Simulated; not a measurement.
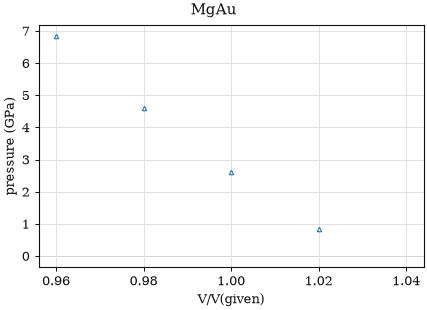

The picture above shows the pressure against V/V(given) for MgAu, space group Pm-3m (No. 221).

Structure:
```cif
data_structure
_symmetry_space_group_name_H-M 'P 1'
_symmetry_Int_Tables_number 1
_cell_length_a 3.2735
_cell_length_b 3.2735
_cell_length_c 3.2735
_cell_angle_alpha 90.000
_cell_angle_beta 90.000
_cell_angle_gamma 90.000
_cell_volume 35.08
loop_
_atom_site_label
_atom_site_type_symbol
_atom_site_fract_x
_atom_site_fract_y
_atom_site_fract_z
_atom_site_occupancy
Mg1 Mg 0.50000 0.50000 0.50000 1
Au1 Au 0.00000 0.00000 0.00000 1
```

How it was computed, with an electronic-structure code: periodic Kohn-Sham DFT of a crystal at fixed atoms, scaled to the stated factor times the given cell; pressure positive in compression. Level: PBE, no spin-orbit coupling.

- method: frozen-core PAW
- relativity: scalar
- k mesh: 12×12×12
- occupations: Fermi–Dirac
- smearing width: 0.08 eV
- wave cutoff: 420 eV
- PAW set: soft_2

V(given) is 17.54 Å³/atom.

The point at V/V(given) 1.04 is left out of the plot. What does the calculation give there?

```csv
V/V(given),pressure (GPa)
1.04,-0.742
```

Keep in mind: no spin-orbit coupling on heavy atoms.

Time and hardware: 5 timed runs behind this (inputs of 2 atoms) needed 4.1 to 13 s of wall time each (median 5.1 s), on one thread of Arm Neoverse V1. Launch command: `dft run input.yaml --threads 1 --pin off --max-ram 2048MiB --backend cpu --events-out ev --progress --plain --runs-dir out`. The hosts were shared, and the program was a development build.
